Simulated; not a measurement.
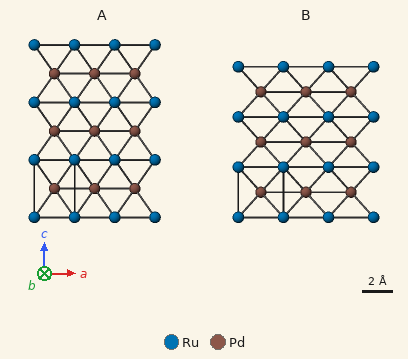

Two geometries of crystalline PdRu (a generated structure, set up in P4/mmm) (coarse preliminary run), drawn at one scale. One is the start of a relaxation, the other its converged end. The picture is a ball-and-stick view of the cell of the calculation, repeated 3 × 1 × 3 with one cell outlined, seen along the b axis.

The calculation used an electronic-structure code, DFT PBE, scalar-relativistic, plane waves, PAW. Settings: plane-wave cutoff 420 eV; k-point mesh 6 × 6 × 6; occupations gaussian; smearing width 0.1 eV; no spin polarisation; cell and atoms relaxed; force threshold 0.05 eV/Å; at most 60 steps.

Question: Which geometry has the lower energy?

Answer: Structure A is the relaxed one. Case: Mn → Ru on all its sites, cell and atoms relaxed. No atom moves by more than 0.005 Å relative to the cell. The drawn cell changes as follows: a = b 3.061 → 2.730 Å (−10.8 %), c 3.408 → 3.901 Å (+14.5 %); the volume changes by −8.9 %. Among the contacts that change: Ru–Ru 3.061 → 2.730 Å, Pd–Pd 3.061 → 2.730 Å, Pd–Ru 2.755 → 2.744 Å. The space group stays P4/mmm (No. 123). The energy falls by 213 meV per atom in 7 accepted moves (10 points after the start). All forces vanish by symmetry, so only the cell relaxes. Pressure: −14.73 GPa at the start and 0.08 GPa at the end. The line search rejected the trial step at point 5 of the run. At 2 points the geometry stayed and the basis and grid were re-selected for the new cell (energy shift of 2.4 meV per atom at most each time).

The PBE cell relaxation behind this (2 atoms in its input) took 8.4 s of wall time on one thread (processor not recorded). The program was a development build.
